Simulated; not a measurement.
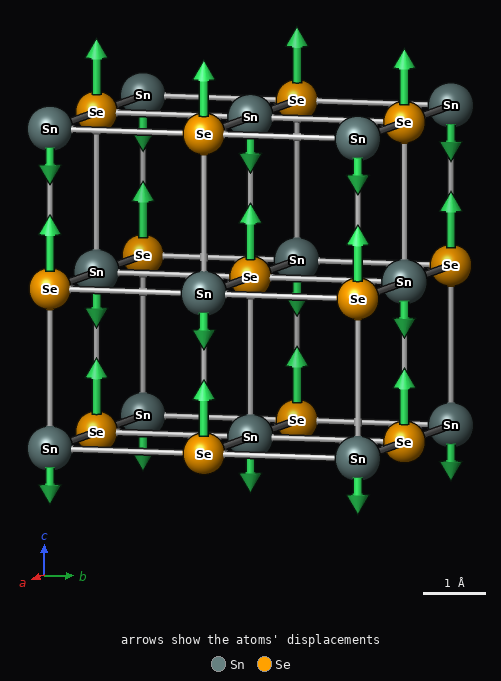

The lowest optical mode of solid SnSe relaxed at 50 GPa, space group Fm-3m (No. 225), at the zone centre. Displacements are drawn as green arrows; their common scale and sign are arbitrary. Style: ball-and-stick. Shown: the conventional cell (4 times the calculation's cell), slightly off an axis. Lengths and directions refer to the drawn axes.

All numbers below come from DFT PBE+D3(BJ), scalar-relativistic, plane waves, PAW.

Input
```yaml
crystal:
  lattice:
    - [0.0, 2.6167529752, 2.6167529752]
    - [2.6167529752, 0.0, 2.6167529752]
    - [2.6167529752, 2.6167529752, 0.0]
  atoms:
    - { symbol: Sn, position: [0.0, 0.0, 0.0] }
    - { symbol: Se, position: [0.5, 0.5, 0.5] }
basis:
  ecutwfc: 420
kpoints:
  mp_grid: { grid: [12, 12, 12] }
hamiltonian:
  xc: pbe
  dispersion: d3bj
scf:
  occupations: { method: gaussian, width: 0.01 }
output:
  eigenvalues: true
phonons:
  method: dfpt
  eigenvectors: true
```

Launched with:
```bash
dft run input.yaml --threads 1 --pin off --max-ram 3072MiB --backend cpu --events-out ev --progress --plain --runs-dir out
```

### Is this crystal at a minimum with respect to the drawn distortion?

Yes: this softest mode has a real frequency, and so have all others here. That speaks for this wave vector alone: the rest of the zone isn't judged here. This is the T₁u mode (triply degenerate; one member of the set is drawn) at 209 cm⁻¹, the only optical level, infrared-active by symmetry. The Se sublattice moves against the Sn sublattice, along c; it stretches short Se–Sn bonds (2.62 Å); the kinetic energy is shared as Se 60 %, Sn 40 %. In this calculation the crystal has no gap, so free carriers would screen its infrared response.

The PBE+D3(BJ) phonon run behind this needed 65 s (wall time) on one thread of AMD EPYC (Zen 3), with a peak memory of 0.69 GiB. The host was shared, and the program was a development build.
